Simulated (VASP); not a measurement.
## InAs: geometry relaxation (part 9 of 9)

InAs (P1, 96 atoms in the cell); Kohn-Sham DFT of a periodic cell, PBEsol, VASP PAW PBE potentials, recommended, no spin polarisation (VASP 6.6.1); cutoff 450 eV, 1×1×1 k-mesh, Gaussian smearing of 0.05 eV. The structure derives from a Materials Project entry. The run did not end well. It belongs to a series of runs on one base structure; here: supercell [4, 4, 3], atoms moved at random by about 0.05 A. The settings are looser than a standard set-up, so the numbers are not reference values.

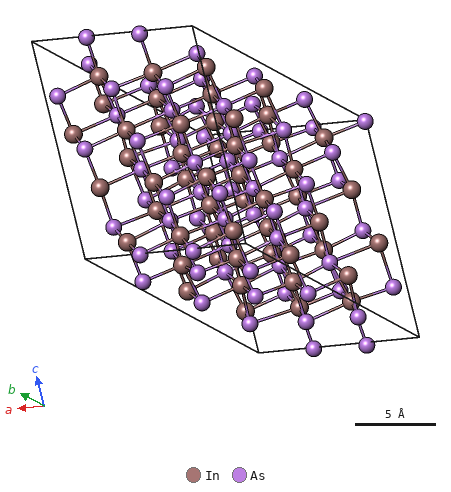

Fig. 1: The geometry at step 14 of the log (ball-and-stick view of the reduced cell, seen at an oblique angle).

**Trajectory as extended XYZ, continued**
```
96
Lattice="0.0000 11.5092 11.5092 11.5092 0.0000 11.5092 8.6319 8.6319 0.0000" Properties=species:S:1:pos:R:3:forces:R:3 step=10 energy=-381.55871
In    2.9570    2.9491    2.8446   -0.7908   0.3198  -0.0938
In    5.7263    5.7431    2.8734    0.3322   0.3495   0.1505
In    8.6261    8.7406    2.8721   -0.1476   0.0833   0.0828
In    5.7068    2.8740    5.6607    0.0712  -1.6628  -0.1845
In    8.7363    5.7497    5.7238   -0.2479   0.2591  -0.0503
In   11.5104    8.6945    5.7668    0.1905  -0.1822  -0.1911
In    8.6358    2.8378    8.5465    0.4947  -0.1900  -0.0756
In   11.4712    5.5711    8.5561    0.8724   0.2949  -0.0523
In   14.3624    8.6113    8.5635   -0.1526   0.3192   0.1997
In   11.4782    2.8751   11.4091    0.6882  -0.0729   0.0133
In   14.3311    5.7315   11.5272    0.1006   0.1694  -0.0827
In   17.0840    8.5505   11.4897    0.1502   0.2716  -0.3008
In    2.9135    5.7216    5.7237   -0.2618   0.1660  -0.0452
In    5.6623    8.7794    5.7200   -0.4519  -0.1031   0.0177
In    8.7800   11.5985    5.7491   -0.6055  -0.0305   0.3525
In    5.6651    5.7258    8.6210    0.0229  -0.5312  -0.0073
In    8.6023    8.6146    8.5845   -0.3940   0.1520   0.0602
In   11.5965   11.5685    8.5715    0.1569  -0.4866   0.4083
In    8.6553    5.7872   11.4826    0.1451  -0.1530  -0.0142
In   11.5392    8.6269   11.5255    0.2775  -0.0442   0.0650
In   14.3944   11.5048   11.5008   -0.0167   0.2547   0.3464
In   11.4824    5.8032   14.3487    0.1377  -0.1992   0.3856
In   14.3908    8.5772   14.4538   -0.0627   0.2258   0.0333
In   17.2301   11.5463   14.3786   -0.0845  -0.2244   0.0836
In    2.8768    8.6714    8.6598    0.1110   0.1766   0.0857
In    5.6401   11.6033    8.6483   -1.0860   0.0976   0.0235
In    8.7543   14.4140    8.6304   -0.2055  -0.1583   0.0509
In    5.7298    8.6050   11.4581   -0.1178   0.1321   0.8447
In    8.6961   11.4921   11.5411   -0.2093  -0.1420  -0.2732
In   11.5793   14.3330   11.5289    0.1059   0.1369  -0.2250
In    8.5958    8.5113   14.3501    0.4980  -0.1966   0.0437
In   11.4733   11.4504   14.5577    0.3193  -0.2222  -0.1847
In   14.4046   14.2936   14.4179    0.0785  -0.2057   0.0577
In   11.4436    8.7071   17.2747    0.6623  -0.2532  -0.1579
In   14.2619   11.5338   17.2431    1.2021  -0.0364   0.0738
In   17.2761   14.3636   17.2717    0.1101  -0.1890   0.0429
In    3.0093   11.5289   11.5011   -1.7389   0.1271  -0.0443
In    5.7699   14.4135   11.4758   -0.7539   0.1467  -0.1753
In    8.7288   17.2826   11.5467   -0.1641  -0.1974   0.0079
In    5.7219   11.6469   14.2914   -0.0299  -1.0624  -0.0108
In    8.6143   14.3890   14.4890    0.1787   0.7452  -0.2470
In   11.5216   17.2436   14.4333    0.1324  -0.2806  -0.1963
In    8.6889   11.4868   17.1993   -0.0040   0.5776   0.0764
In   11.5077   14.3370   17.2679    0.8808   0.2105   0.1046
In   14.3675   17.1934   17.2571    0.0523   0.9416   0.0441
In   11.6037   11.4681   20.1233    0.2851  -0.2803   0.1777
In   14.3004   14.3559   20.1586   -0.4840  -0.0993  -0.1497
In   17.2121   17.1784   20.1000    0.0828   0.0667  -0.1588
As    0.3772   11.3513   11.5547    0.1435   0.2584   0.0165
As   14.4027   14.5421   22.8427   -0.2279  -0.4815   0.3684
As   17.1662   17.3521   22.7745    0.0530  -0.3857   0.1395
As   11.3387    8.3345    3.0634   -0.0633   0.3847   0.0507
As    5.4921   14.1936   14.2378    0.6409   0.5426   0.3805
As    8.4479   16.9989   14.3001   -0.4677  -0.1001  -0.0636
As    6.0284    0.1656    5.8988   -0.3903   0.2930  -0.2689
As    8.9430   14.4591   17.1794   -0.7006  -0.0439   0.3955
As   11.5375    6.0292    5.6859   -0.0220  -0.2783   0.0981
As    9.0157   11.4544   20.2134   -0.5966   0.3900  -0.0375
As   11.6124   14.4328   20.1480    0.0978  -0.2073  -0.0754
As   14.1924    5.9821    8.7355   -0.2017  -0.1224  -0.2182
As    0.2875    2.8765    3.0303   -0.0587   0.0015   0.0389
As    3.0223    5.7883    2.7998   -0.0788  -0.2309   0.1488
As   17.2422    8.7018   14.1599    0.1023  -0.3494   0.2427
As   11.4111   11.3678    5.9368    0.2891   0.3335  -0.3771
As    5.6261    5.3082    5.9103    0.4282   1.3775  -0.0980
As    8.1854    8.5225    5.7571    0.5690  -0.2643  -0.1624
As   14.6581   11.3928    8.8671   -0.5636   0.1397  -0.1136
As    8.9129    5.6808    8.6743   -0.5138   0.0512   0.0678
As   11.2634    8.9420    8.4199    0.2391  -0.1562   0.2603
As   17.5410   11.3586   11.7088   -0.4464   0.1732  -0.0154
As   11.5535    5.8472   11.6890    0.1474   0.1693  -0.2116
As   14.3011    8.8211   11.3447   -0.0134  -0.1683  -0.0948
As    8.5952   14.3612    5.8217   -0.0708  -0.0531   0.1131
As    3.0298    8.4734    5.8966   -0.2129  -0.3509   0.0417
As   16.8597   11.4587   17.1070    0.2220   0.4102  -0.2475
As   11.4705   14.1465    8.7634    0.0836   0.4888   0.0846
As    5.6908    8.3275    8.8970    0.1831   0.4073  -0.7489
As    8.0981   11.4849    8.5352    1.2342  -0.2047  -0.3236
As    5.9519    5.7233   11.3874   -0.1437  -0.1946   0.0114
As    8.8768    8.6978   11.5241   -0.4148   0.2332  -0.0514
As   11.3724   11.5712   11.2921    0.3403   0.0024   0.0786
As   17.2918   14.3443   14.4080   -0.3356   0.2362   0.0933
As   11.5509    8.5524   14.5280    0.0128   0.4232   0.1677
As   14.2393   11.4806   14.2567   -0.1534   0.1765  -0.0234
As    0.1421    8.5347    8.4925   -0.0394   0.1078   0.2712
As    2.9013   11.4624    8.5669    0.1527  -0.0954   0.0161
As   16.8643   14.3783   20.1437    0.6285   0.3379  -0.3596
As   11.4918   17.1135   11.4934    0.0817  -0.4024  -0.0238
As    5.4415   11.5306   11.4514    1.6504  -0.1773   0.0263
As    8.3194   14.2077   11.4003    0.5933   0.0429  -0.4285
As    5.9956    8.9442   14.1888   -0.2946   0.1057   0.0218
As    8.8094   11.8738   14.2878   -0.0128  -0.7423   0.2129
As   11.6753   14.5958   14.2060   -0.0220   0.0884   0.2081
As    8.8285    8.8761   17.3304   -0.7710  -0.3669  -0.1521
As   11.7929   11.6079   17.3007   -1.1551  -0.0573  -0.0447
As   14.3139   14.6133   17.3352   -0.2518  -0.7630  -0.3262
96
Lattice="0.0000 11.5092 11.5092 11.5092 0.0000 11.5092 8.6319 8.6319 0.0000" Properties=species:S:1:pos:R:3:forces:R:3 step=14 energy=-383.57086
In    2.9018    3.0004    2.8311   -0.0348   0.0729  -0.0743
In    5.7259    5.8146    2.9099    0.1662   0.1852   0.1721
In    8.5967    8.7697    2.8950   -0.0127  -0.0372   0.0318
In    5.7063    2.7905    5.6442   -0.0809   0.1892  -0.1323
In    8.6775    5.7783    5.7153   -0.0931   0.0095  -0.0009
In   11.5483    8.6752    5.7501    0.1076  -0.0456   0.0680
In    8.6841    2.7962    8.5453   -0.0757   0.1011  -0.0288
In   11.5436    5.6335    8.5576   -0.0105   0.0041  -0.0052
In   14.3153    8.6283    8.5858   -0.1095   0.2714   0.0262
In   11.5378    2.8652   11.4342    0.0683  -0.1196  -0.0078
In   14.3615    5.7505   11.5128    0.1214   0.0268  -0.0199
In   17.1193    8.6067   11.4636    0.0613   0.0368  -0.1103
In    2.8900    5.7160    5.7235   -0.0538   0.0158  -0.0083
In    5.6376    8.7436    5.7334    0.0622  -0.0063   0.1021
In    8.7003   11.5824    5.7945   -0.0774  -0.0328   0.0464
In    5.6700    5.6722    8.6224    0.0154   0.0102  -0.0814
In    8.5727    8.6459    8.5986   -0.0806  -0.0112   0.0194
In   11.6121   11.5283    8.6131    0.0696  -0.1011   0.0422
In    8.6759    5.7377   11.4973    0.0056  -0.1594  -0.1360
In   11.5606    8.6048   11.5308   -0.0208   0.1224  -0.0212
In   14.3927   11.5453   11.5326   -0.0179  -0.0964   0.0772
In   11.5024    5.7655   14.4001   -0.0029   0.0026   0.0879
In   14.3800    8.6076   14.4444    0.0220   0.1094   0.0116
In   17.2263   11.5194   14.3841   -0.0462  -0.1111  -0.1455
In    2.8849    8.7149    8.6830    0.1160  -0.0952   0.0300
In    5.5908   11.6165    8.6410    0.2398   0.1466   0.1545
In    8.7180   14.3884    8.6436    0.0234  -0.0058  -0.1723
In    5.7088    8.6035   11.5187   -0.0491  -0.0285  -0.0040
In    8.6799   11.4730   11.4945   -0.0818   0.0885   0.0165
In   11.5908   14.3556   11.5166    0.0424  -0.2114  -0.1216
In    8.6781    8.4818   14.3542   -0.0247   0.0718  -0.0804
In   11.4942   11.4265   14.4978    0.1939  -0.0873   0.0047
In   14.4262   14.2561   14.4211   -0.0815   0.0131   0.0335
In   11.5181    8.6571   17.2766   -0.0279  -0.0868  -0.0316
In   14.3365   11.5357   17.2770   -0.0004   0.0541   0.0367
In   17.3004   14.3351   17.2614    0.0547   0.0083   0.0559
In    2.9347   11.5633   11.4855    0.0774   0.1231   0.0197
In    5.6917   14.4338   11.4778    0.1274  -0.0308  -0.0301
In    8.7005   17.2545   11.5372   -0.0144  -0.0024   0.0044
In    5.7093   11.5549   14.2905   -0.1115  -0.0366  -0.0478
In    8.6630   14.4173   14.4236    0.1704  -0.0627   0.0288
In   11.5552   17.2464   14.3968    0.1257   0.0223  -0.0056
In    8.6757   11.5658   17.2075   -0.0729  -0.0222  -0.0294
In   11.5729   14.3846   17.2879   -0.0406   0.0198   0.0291
In   14.3749   17.2929   17.2700    0.0286  -0.0219  -0.0002
In   11.6119   11.4070   20.1464   -0.2193  -0.1043   0.0204
In   14.2763   14.3382   20.1391    0.2459   0.0018   0.0122
In   17.2460   17.1971   20.0788    0.1004   0.0897  -0.0334
As    0.3509   11.3800   11.5584   -0.2232  -0.1026   0.0450
As   14.3614   14.4524   22.9090   -0.1115  -0.0734   0.1442
As   17.1743   17.2722   22.7886   -0.0456  -0.1124  -0.2156
As   11.3268    8.3667    3.0636   -0.1090   0.1226  -0.0532
As    5.5368   14.2114   14.2948    0.0978  -0.1541   0.1886
As    8.3688   16.9939   14.2900   -0.2047  -0.0030  -0.0916
As    5.9511    0.1870    5.8701   -0.0297  -0.0726  -0.0081
As    8.8928   14.4688   17.2639    0.0342   0.0573   0.0344
As   11.5242    5.9627    5.7016   -0.1405  -0.1234  -0.0344
As    8.9256   11.5467   20.2047   -0.0341   0.1565   0.0861
As   11.6256   14.4140   20.1301    0.0405   0.0051   0.0314
As   14.1681    5.9825    8.6884    0.0717  -0.1725  -0.2105
As    0.2445    2.8749    3.0522   -0.1075   0.1134   0.1550
As    3.0477    5.7665    2.8264   -0.1038   0.0147   0.0433
As   17.2626    8.6139   14.1822    0.0144  -0.1284  -0.0132
As   11.4393   11.4266    5.8934   -0.0747   0.1650  -0.0189
As    5.6900    5.3948    5.8653    0.2120   0.0205  -0.0185
As    8.2512    8.4817    5.7255   -0.0627  -0.0784  -0.0912
As   14.5894   11.4302    8.8622    0.0581   0.1592   0.0356
As    8.9045    5.7011    8.6781   -0.0125   0.0533   0.0855
As   11.3015    8.8891    8.4601   -0.0427  -0.0680  -0.0029
As   17.5046   11.4091   11.6929    0.0329   0.2213   0.1383
As   11.5937    5.8858   11.6630    0.0726   0.0082   0.0563
As   14.3239    8.7870   11.3445    0.0356   0.0057   0.0310
As    8.5770   14.3452    5.8590   -0.0208   0.0878   0.0915
As    2.9811    8.4495    5.9032   -0.0755  -0.1604   0.1029
As   16.9389   11.5101   17.0606    0.1557  -0.0956  -0.2123
As   11.4913   14.1994    8.7601   -0.0730   0.0303  -0.0318
As    5.7164    8.3872    8.8134    0.1080  -0.1239  -0.1542
As    8.2017   11.4598    8.4789   -0.1465  -0.1280  -0.1066
As    5.9205    5.7099   11.3910    0.1583   0.0149   0.0400
As    8.8166    8.7426   11.5140   -0.0099   0.0467  -0.0047
As   11.4059   11.5636   11.3348    0.0755   0.0269   0.0794
As   17.2254   14.3907   14.4246    0.0117  -0.0010   0.0845
As   11.5514    8.6248   14.5373    0.0214  -0.0851   0.1437
As   14.2129   11.5269   14.2577   -0.0358  -0.1305  -0.0454
As    0.1371    8.5630    8.5326   -0.1169  -0.0049   0.1450
As    2.9178   11.4296    8.5707    0.0863   0.1103  -0.0133
As   16.9350   14.4315   20.0601   -0.0937  -0.0049  -0.3086
As   11.5020   17.0312   11.4863   -0.0198   0.0500  -0.0655
As    5.5523   11.4784   11.4767    0.1350   0.0087  -0.0367
As    8.3749   14.2120   11.3156   -0.2364  -0.1124  -0.0514
As    5.9538    8.9225   14.2143    0.2066  -0.0836   0.2118
As    8.8507   11.8037   14.3390   -0.0558  -0.0324   0.0336
As   11.6563   14.6100   14.2209   -0.0243   0.0198   0.1059
As    8.7275    8.8423   17.3038   -0.1141   0.2136   0.0274
As   11.7138   11.5846   17.2928   -0.0887   0.0155   0.0242
As   14.2801   14.5534   17.2624   -0.0196   0.0443  -0.1791
```

**Outcome**

| quantity | value |
| --- | --- |
| outcome | not converged |
| space group (tolerance 0.01 Å) | P1 (1) |
| electrons treated | 864 |
| free energy | −383.5709 eV |
| Fermi energy | 5.898 eV |
| gap on the k-point mesh | 0.04 eV |
| pressure | −0.48 GPa |
| final volume | 2286.80 Å³ |
| largest force (length of the vector) at the end | 0.323 eV/Å |
| final cell | a = 16.276 Å, b = 16.276 Å, c = 12.207 Å, α = 60.00°, β = 60.00°, γ = 60.00° |
| hardware | 1 × NVIDIA H100 80GB, 1 thread of AMD EPYC (Zen 3), 1656 GiB of memory available, shared host |
| wall time | 24 min |
| peak memory | 4 GiB |

**Diagnosis**

Settings noted for this run: supercell [4, 4, 3], atoms moved at random by about 0.05 A. The run did not converge. Its last values aren't those of a finished run. Points of doubt noted for this run: coarse k mesh.
